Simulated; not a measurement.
**Band-structure calculation of Tl₂MoO₄**

System: Tl₂MoO₄ (14 atoms in the cell).
Method: DFT with r2SCAN, PAW plane waves, no spin polarisation.

The structure derives from an entry of the Crystallography Open Database. Figures and captions count atoms from 1; the log counts them from 0 in places.

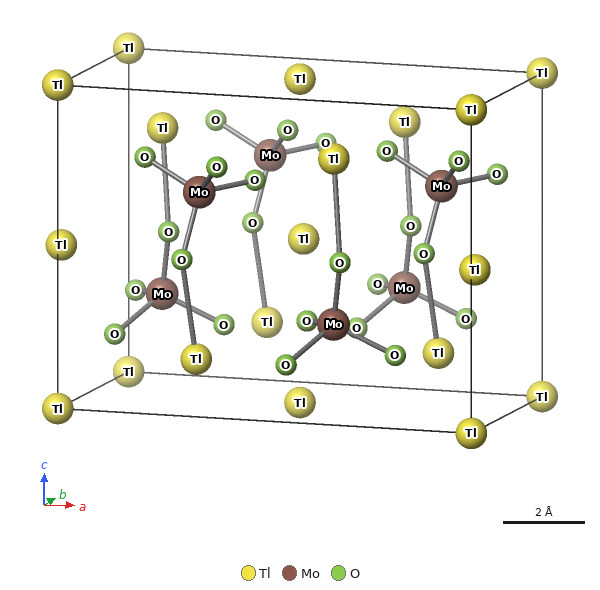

Figure 1. The input geometry (ball-and-stick view of the cell 2 times as large as that of the calculation, set on its symmetry axes, seen slightly off an axis).

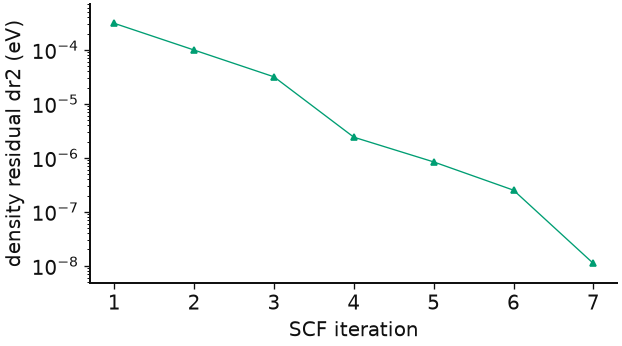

Figure 2. Convergence of the self-consistent field: density residual dr2 against the SCF iteration. The residual falls at every step.

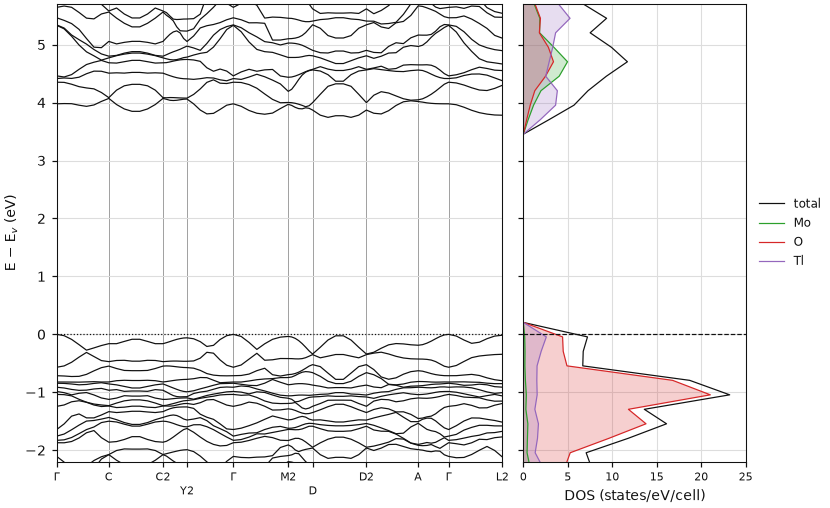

Figure 3. Band structure along Γ–C–C2–Y2–Γ–M2–D–D2–A–Γ–L2 and density of states (projected on Löwdin-orthogonalised atomic shells), with energies from the valence-band top. There is a gap of 3.75 eV on this path.

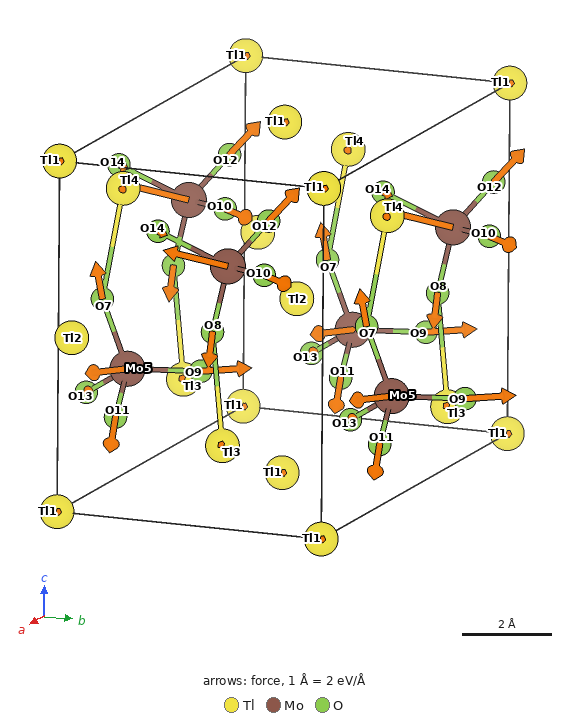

Figure 4. Forces on the atoms as orange arrows (ball-and-stick view of the cell 2 times as large as that of the calculation, set on its symmetry axes, seen slightly off an axis; atoms are numbered from 1 in the order of the input); the smallest are left out. The largest act on Mo5, Mo6 (3.07 eV/Å); O11, O12 (2.50 eV/Å); O9, O10 (2.40 eV/Å); O7, O8 (1.81 eV/Å). The geometry is not a stationary point of this energy.

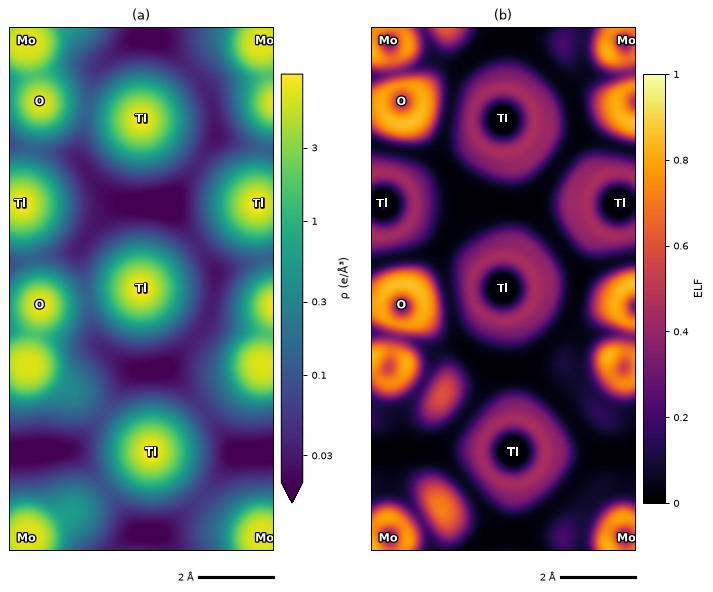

Figure 5. (a) valence electron density; (b) electron localisation function on the (101) plane of the conventional cell. Atoms in the plane: Tl, Mo and O. Mo–O (1.72 Å): ρ is about 1.8 e/Å³ halfway; the ELF peaks at about 0.75 in the valence shell of O, 0.5 Å from its nucleus, and drops to about 0.35 between the two atoms. Away from the nuclei the density in this plane falls to 0.01 e/Å³ at its lowest. The strong features right at Mo lie inside the PAW spheres (semicore, d or f shells) and say nothing about bonding. Core electrons are frozen (PAW), so the fields are smoothed inside the atomic spheres.

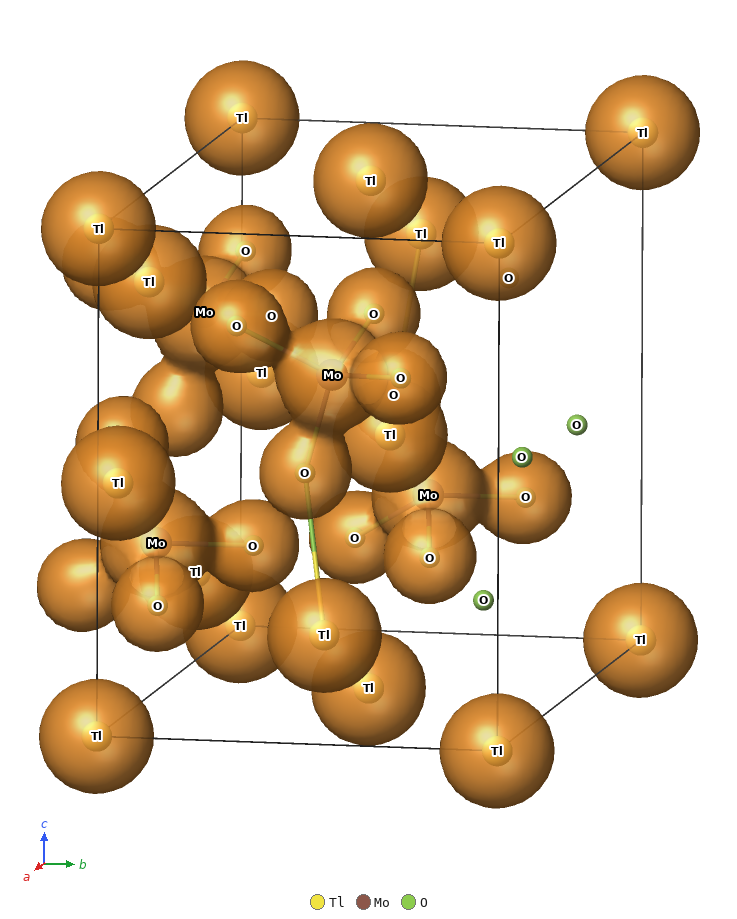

Figure 6. Isosurface of the valence electron density at 1 e/Å³ (orange), seen slightly off an axis. Sticks mark near contacts. The outline is the cell set on symmetry axes. At this value the density breaks into separate islands; it holds about 70 % of the electrons treated as valence (semicore included). It is pinched off along the Tl–O (2.58 Å) contacts. On the grid the lowest density along these lines, outside the cores, is 1.7 e/Å³ (Mo–O, 1.72 Å), 0.23 e/Å³ (Tl–O, 2.58 Å) and 1.4 e/Å³ (Mo–O, 1.82 Å).

The input and output of the run follow.

## Input file
```yaml
crystal:
  lattice:
    - [5.333074, 3.239622, 0.0]
    - [5.333074, -3.239622, 0.0]
    - [0.14872, 0.0, -8.114602]
  atoms:
    - { symbol: Tl, position: [0.0, 0.0, 0.0] }
    - { symbol: Tl, position: [0.0506, 0.9494, 0.5] }
    - { symbol: Tl, position: [0.34068, 0.32648, 0.82233] }
    - { symbol: Tl, position: [0.67352, 0.65932, 0.17767] }
    - { symbol: Mo, position: [0.688, 0.6366, 0.6919] }
    - { symbol: Mo, position: [0.3634, 0.312, 0.3081] }
    - { symbol: O, position: [0.6401, 0.7421, 0.4901] }
    - { symbol: O, position: [0.2579, 0.3599, 0.5099] }
    - { symbol: O, position: [0.7957, 0.3297, 0.7127] }
    - { symbol: O, position: [0.6703, 0.2043, 0.2873] }
    - { symbol: O, position: [0.8826, 0.7226, 0.7833] }
    - { symbol: O, position: [0.2774, 0.1174, 0.2167] }
    - { symbol: O, position: [0.3989, 0.7685, 0.7993] }
    - { symbol: O, position: [0.2315, 0.6011, 0.2007] }
  symmetry: { tolerance: 0.0003 }
kpoints:
  mp_grid: { grid: [5, 5, 3], shift: [0, 0, 0] }
  band_path:
    path:
      - [0.0, 0.0, 0.0]
      - [0.34228249, -0.34228249, 0.0]
      - [-0.34228249, -0.65771751, 0.0]
      - [-0.5, -0.5, 0.0]
      - [0.0, 0.0, 0.0]
      - [-0.5, -0.5, -0.5]
      - [-0.34006013, -0.65993987, -0.5]
      - [0.34006013, -0.34006013, -0.5]
      - [0.0, 0.0, -0.5]
      - [0.0, 0.0, 0.0]
      - [0.0, -0.5, -0.5]
    npoints: 7
magnetization:
  spin_polarized: false
scf:
  occupations: { method: fermi_dirac }
  lower_state_search: "off"
  max_iter: 200
hamiltonian:
  pseudopotentials: { kind: paw }
  xc: r2scan
basis:
  ecutwfc: 500
  fft_grid_basis: typed
output:
  forces: true
  stress: true
  eigenvalues: true
  populations: true
  elf: true
  write_potential: true
  volumetric_format: npy
  dos:
    e_range: [-12, 8]
    de: 0.05
    projected: { site_lists: { Mo: [Mo], O: [O], Tl: [Tl] } }
  write_density: true
checkpoint:
  read: saved_state
```

Launch command:
```bash
dft run input.yaml --threads 1 --pin off --max-ram 2560MiB --backend cpu --events-out ev --progress --plain --runs-dir out
```

## Output
```
Engine: dft, aarch64-unknown-linux-gnu
Pseudopotentials: kind: paw
Pseudopotential: Tl, paw, valence charge 13, recommended cutoff 500 eV (meta_gga), Tl.paw
Pseudopotential: Mo, paw, valence charge 14, recommended cutoff 500 eV (meta_gga), Mo.paw
Pseudopotential: O, paw, valence charge 6, recommended cutoff 500 eV (meta_gga), O.paw
Functional definition: r2SCAN
  parameter k0 = 0.174
  parameter k1 = 0.065
  parameter a1 = 4.9479
  exchange = r2scan_x(k0 = k0, k1 = k1, a1 = a1)
  correlation = r2scan_c
Crystal: 14 atoms, lattice volume = 280.394 Å³
Basis set: ecut = 500 eV, 7103 PW (Γ), exchange–correlation on 192×192×240 points (64 copies of the dense FFT grid, shifted against one another)
Bands: 78, of which v1, the nominal top of the filled ones, is band 64 counted from 1 (63 counted from 0)
Symmetry: 2 space group operations
Space group: C2 (ITA 5), of the structure as read, at distance tolerance 2.0e-3 Å
k-points: 24 of 75 (time reversal used)
Non-local potential: Tl, projectors of the file, l = 0: 2, l = 1: 2, l = 2: 2, l = 3: 1
Non-local potential: Mo, projectors of the file, l = 0: 3, l = 1: 2, l = 2: 2, l = 3: 1
Non-local potential: O, projectors of the file, l = 0: 2, l = 1: 2, l = 2: 1
PAW form: soft (Blöchl's): semilocal exchange-correlation on the pseudo side does not see the compensation charge
PAW frozen core: Tl, regenerated for the run's functional (the file was generated under x = pbe(κ = 0.804, μ = 0.2195149727645171), c = pbe(β = 0.06672455060314922))
PAW frozen core: Mo, regenerated for the run's functional (the file was generated under x = pbe(κ = 0.804, μ = 0.2195149727645171), c = pbe(β = 0.06672455060314922))
PAW frozen core: O, regenerated for the run's functional (the file was generated under x = pbe(κ = 0.804, μ = 0.2195149727645171), c = pbe(β = 0.06672455060314922))
PAW one-centre angular grid: Tl, 590 points (default); XC on 160 Gauss nodes
PAW one-centre angular grid: Mo, 590 points (default); XC on 160 Gauss nodes
PAW one-centre angular grid: O, 302 points (default); XC on 160 Gauss nodes
Initial density: read from a saved state, or passed on in memory by an earlier SCF of this step, an earlier step, the calling program or the single point that the run made first
Initial wavefunctions: pseudopotential atomic-orbital guess
Functional: x = r2scan, c = r2scan; τ floored in thin density (d = 2e-4 eV/Å³)
iter 1 solved again at ethr=3.81e-7 eV; its pass at ethr=3.10e-3 eV (dr2=4.88e-4 eV) is discarded
SCF iter   1: F=-60320.444510 eV  HF=-60320.439495 eV  |F-HF|=5.01e-3  |Δ(HF+E_count)|=         —  Δρ=6.00e-4  dr2=3.11e-4  dr2_τ=6.33e-4  ethr=3.81e-7  ⟨swp⟩=3.0  Hψ=12232  notcnv=0
preconditioner: auto → Resta (q_TF=auto, 2.394 Å⁻¹)  ε∞=4.6  [insulator: Δε(μ)=3.724 eV  Ē_g=12.454 eV  σ=0.100 eV  W_gap=1.00  n_scr=64 (ndim 8)  ℏωp=23.5 eV  f_vac=0.067  D(μ)=0.00/eV (n_scr^D=0)  ε∞_Penn≈4.6]
SCF iter   2: F=-60320.444709 eV  HF=-60320.444436 eV  |F-HF|=2.73e-4  |Δ(HF+E_count)|=   4.94e-3  Δρ=3.19e-4  dr2=9.94e-5  dr2_τ=1.15e-4  ethr=2.43e-7  ⟨swp⟩=2.0  Hψ=3312  notcnv=0
SCF iter   3: F=-60320.444577 eV  HF=-60320.444521 eV  |F-HF|=5.56e-5  |Δ(HF+E_count)|=   8.57e-5  Δρ=1.47e-4  dr2=3.17e-5  dr2_τ=2.16e-5  ethr=7.77e-8  ⟨swp⟩=2.0  Hψ=2806  notcnv=0
SCF iter   4: F=-60320.444586 eV  HF=-60320.444584 eV  |F-HF|=1.58e-6  |Δ(HF+E_count)|=   6.32e-5  Δρ=3.05e-5  dr2=2.41e-6  dr2_τ=6.50e-7  ethr=2.48e-8  ⟨swp⟩=2.0  Hψ=3216  notcnv=0
SCF iter   5: F=-60320.444586 eV  HF=-60320.444586 eV  |F-HF|=2.46e-7  |Δ(HF+E_count)|=   1.91e-6  Δρ=1.79e-5  dr2=8.39e-7  dr2_τ=1.98e-7  ethr=1.88e-9  ⟨swp⟩=2.0  Hψ=3120  notcnv=0
SCF iter   6: F=-60320.444586 eV  HF=-60320.444587 eV  |F-HF|=1.33e-7  |Δ(HF+E_count)|=   2.06e-7  Δρ=1.03e-5  dr2=2.51e-7  dr2_τ=4.43e-8  ethr=6.56e-10  ⟨swp⟩=2.0  Hψ=3216  notcnv=0
SCF iter   7: F=-60320.444587 eV  HF=-60320.444587 eV  |F-HF|=9.50e-9  |Δ(HF+E_count)|=   7.62e-9  Δρ=2.04e-6  dr2=1.10e-8  dr2_τ=2.93e-9  ethr=7.81e-11  ⟨swp⟩=8.0  Hψ=11002  notcnv=0
SCF 1 converged in 7 iterations: F = -60320.444587 eV  dr2 = 1.10e-8
  greatest PAW one-centre occupation: 0.997 electrons in one spin orbital (limit 2), on the Mo atom at site 5 (counted from 0), in its partial waves of l = 0
NSCF: frozen V_eff on 71 k-points
SCF converged after 7 iterations
Free energy (F): -60320.444587 eV
Harris-Foulkes:  -60320.444587 eV  (|F-HF|=9.50e-9)
Internal energy: -60320.444587 eV  (E = F + TS)
E sigma→0 (E₀):  -60320.444587 eV
Entropy (-TS):   -0.000000 eV (-0.000 meV/atom)
Fermi energy:    6.509155 eV
--- Per-component energies (eV) ---
  E_band       = -880.447445
  E_kinetic    = 3611.091385
  E_local      = -10971.843821  (includes V_loc(G=0)·N_el)
  E_nonlocal   = 1934.656364
  E_hartree    = 4036.941531
  E_xc         = -1816.190646
  E_vxc        = -1983.602365  (∫ρ·V_xc dr)
  E_paw        = -48469.223784  (= ΣΔE_a)
  E_vpaw       = -1684.339202  (= ΣTr[D̂ρ^β])
  E_aug_tail   = 0.008022  (compensation charges beyond the density's cutoff)
  E_vtau       = 139.698627  (kinetic-family band-sum trace: ∫τ·v_τ [+ j·A + Jᵃ·Aᵃ] dr)
  E_ewald      = -8649.344747
  E_core_change = 3.461109  (= ΣΔE_core)
  E_smearing   = -0.000000  (= −TS)
  E_closure    = -0.000000  (closes the sum)
  Σ components = -60320.444587   (vs F -60320.444587, Δ=0.00e0)
--- Forces (eV/Å), atoms counted from 1 ---
  atom   1  Tl     0.00000000     0.24755271    -0.00000000
  atom   2  Tl     0.00000000     0.06040861    -0.00000000
  atom   3  Tl     0.15240336    -0.15834879     0.18291660
  atom   4  Tl    -0.15240336    -0.15834879    -0.18291660
  atom   5  Mo    -1.30583764    -2.66844760    -0.79271368
  atom   6  Mo     1.30583764    -2.66844760     0.79271368
  atom   7  O      0.13431904    -0.28148466     1.78747798
  atom   8  O     -0.13431904    -0.28148466    -1.78747798
  atom   9  O     -1.40511755     1.94865595     0.02657580
  atom  10  O      1.40511755     1.94865595    -0.02657580
  atom  11  O      2.13726499     0.62677054    -1.13260206
  atom  12  O     -2.13726499     0.62677054     1.13260206
  atom  13  O      0.26159509     0.37888934     0.22491889
  atom  14  O     -0.26159509     0.37888934    -0.22491889
  max |Σ_I F_I| component: 3.09e-5 eV/Å
--- Stress (GPa, compression-positive) ---
        3.725425       0.000000      -1.559385
        0.000000       1.632382      -0.000000
       -1.559382      -0.000000       2.487801
  P = ⅓ Tr σ = 2.6152 GPa (26.152 kbar)
--- Band table (eV; the first three rows and the last of 24) ---
  k-point 0: bands = ["-57.8923", "-57.8923", "-31.6955", "-31.6952", "-31.6382", "-31.6379", "-31.3857", "-31.3852", "-13.0595", "-12.9342", "-12.5680", "-12.5612", "-12.4072", "-12.3925", "-12.1929", "-12.1805", "-4.9993", "-4.9850", "-4.9789", "-4.9680", "-4.9612", "-4.9548", "-4.9319", "-4.9268", "-4.9146", "-4.9095", "-4.6900", "-4.6871", "-4.6644", "-4.6345", "-4.6092", "-4.5667", "-4.5560", "-4.5396", "-4.5153", "-4.5023", "-0.3195", "0.0015", "0.1758", "0.4542", "0.5645", "0.6793", "0.7152", "0.8564", "0.8567", "1.0488", "1.0642", "1.1451", "2.0219", "2.0517", "2.5460", "2.7817", "2.8236", "2.8964", "3.0106", "3.4102", "3.6161", "3.6671", "3.7405", "3.8091", "3.8302", "3.9387", "4.0850", "4.6533", "8.6329", "9.0058", "9.0690", "9.1149", "9.9883", "9.9952", "10.1184", "10.2984", "10.6833", "10.8365", "11.0809", "11.1672", "11.3906", "11.3985"]
  k-point 1: bands = ["-57.8923", "-57.8923", "-31.6955", "-31.6952", "-31.6382", "-31.6379", "-31.3857", "-31.3852", "-13.0485", "-12.9442", "-12.5671", "-12.5626", "-12.4068", "-12.3920", "-12.1978", "-12.1758", "-4.9991", "-4.9860", "-4.9784", "-4.9673", "-4.9630", "-4.9551", "-4.9350", "-4.9273", "-4.9175", "-4.9156", "-4.6872", "-4.6862", "-4.6508", "-4.6302", "-4.6087", "-4.5675", "-4.5570", "-4.5414", "-4.5206", "-4.5145", "-0.5497", "-0.0008", "0.3895", "0.4486", "0.5843", "0.6369", "0.7419", "0.8519", "0.9002", "0.9739", "1.2441", "1.3319", "1.6239", "2.1638", "2.6312", "2.7398", "2.7861", "3.0022", "3.2102", "3.2321", "3.5506", "3.6279", "3.7312", "3.7815", "3.8335", "3.9896", "4.2186", "4.5119", "8.6464", "8.7675", "9.1699", "9.3066", "9.7274", "9.8202", "10.2794", "10.4111", "10.7163", "10.8345", "10.9720", "11.0345", "11.2304", "11.3765"]
  k-point 2: bands = ["-57.8923", "-57.8923", "-31.6955", "-31.6952", "-31.6383", "-31.6379", "-31.3856", "-31.3853", "-13.0398", "-12.9372", "-12.5743", "-12.5617", "-12.4072", "-12.3942", "-12.1973", "-12.1808", "-5.0020", "-4.9856", "-4.9785", "-4.9651", "-4.9636", "-4.9590", "-4.9335", "-4.9287", "-4.9186", "-4.9127", "-4.6911", "-4.6861", "-4.6622", "-4.6353", "-4.6108", "-4.5653", "-4.5555", "-4.5394", "-4.5142", "-4.5019", "-0.3299", "-0.1060", "-0.0186", "0.3084", "0.4833", "0.6558", "0.7358", "0.8219", "0.9040", "0.9931", "1.2192", "1.5779", "2.0077", "2.1146", "2.3396", "2.8420", "2.8493", "3.0411", "3.2739", "3.5016", "3.5566", "3.6257", "3.7022", "3.7842", "3.8381", "3.9261", "4.2329", "4.5241", "8.5795", "8.9719", "9.0853", "9.1790", "9.6502", "9.8732", "10.0436", "10.2681", "10.6090", "10.9326", "11.0451", "11.1956", "11.2104", "11.3237"]
  k-point 23: bands = ["-57.8923", "-57.8923", "-31.6955", "-31.6953", "-31.6383", "-31.6378", "-31.3856", "-31.3853", "-12.9755", "-12.9405", "-12.5926", "-12.5754", "-12.4008", "-12.3973", "-12.2130", "-12.1858", "-5.0034", "-4.9889", "-4.9747", "-4.9739", "-4.9712", "-4.9535", "-4.9445", "-4.9330", "-4.9309", "-4.9190", "-4.6974", "-4.6818", "-4.6485", "-4.6287", "-4.6128", "-4.5602", "-4.5574", "-4.5418", "-4.5216", "-4.5139", "-0.5362", "-0.4238", "-0.3225", "-0.0177", "0.5571", "0.6190", "0.6944", "0.7919", "0.9901", "1.0607", "1.7007", "1.9043", "2.3241", "2.4675", "2.6791", "2.8455", "3.0477", "3.1379", "3.2774", "3.3321", "3.3722", "3.5458", "3.5989", "3.7819", "3.9640", "4.0612", "4.2331", "4.4878", "8.5773", "8.6345", "9.1315", "9.2012", "9.4985", "9.6271", "9.8149", "10.0163", "10.2907", "10.5939", "10.7588", "10.9879", "11.0923", "11.3547"]
--- Löwdin populations: 14 sites ---
  site symbol       q [e]
     0     Tl     12.5133
     1     Tl     12.4642
     2     Tl     12.4873
     3     Tl     12.4873
     4     Mo     12.3289
     5     Mo     12.3289
     6      O      6.6105
     7      O      6.6105
     8      O      6.5911
     9      O      6.5911
    10      O      6.5904
    11      O      6.5904
    12      O      6.6537
    13      O      6.6537
  spilling = 0.003895 (of n_electrons = 128.000000)
```

## Results in brief

- outcome: converged
- space group (tolerance 0.01 Å): C2 (5)
- electrons treated: 128
- free energy: −60320.4446 eV
- Fermi energy: 6.509 eV
- gap on the k-point mesh: 3.72 eV
- pressure: 2.62 GPa
- largest force (length of the vector): 3.075 eV/Å
- hardware: 1 thread of Arm Neoverse V2, 24 GiB of memory available, shared host
- wall time: 4.1 min
- peak memory: 1.7 GiB

Spin–orbit coupling is left out, which matters for Tl.
